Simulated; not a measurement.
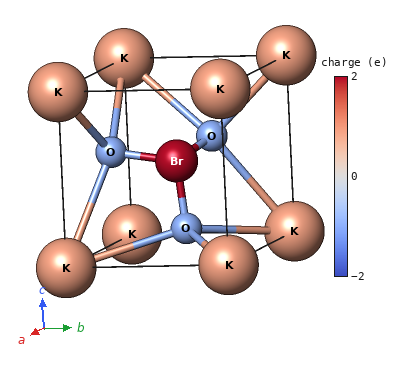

Structure drawing (ball-and-stick), viewed slightly off an axis. The lines enclose the simulation cell; boundary atoms appear with their images. The atoms of this KBrO3 cell are coloured by their Bader charge.

Calculation details: DFT PBE, scalar-relativistic, plane waves, PAW; 420 eV cutoff, k-point mesh 6×6×6, Gaussian smearing of 0.02 eV, no spin polarisation.

### Who donates electrons here and who accepts them?

Most positive: Br; most negative: O. Charges: about K +0.9 e; Br +2.0 e; O -1.0 e.

The structure was taken from a structure as deposited in the Crystallography Open Database. Earlier steps of the study may have refined or changed the cell and positions. A calculation with the program used it as input.

Time and hardware: the PBE single point behind this (5 atoms in its input) took 1.7 min (wall time) on one thread of Intel Xeon Platinum 8259CL (Skylake/Cascade Lake). The host was shared, so the time is rough. The program was a development build.
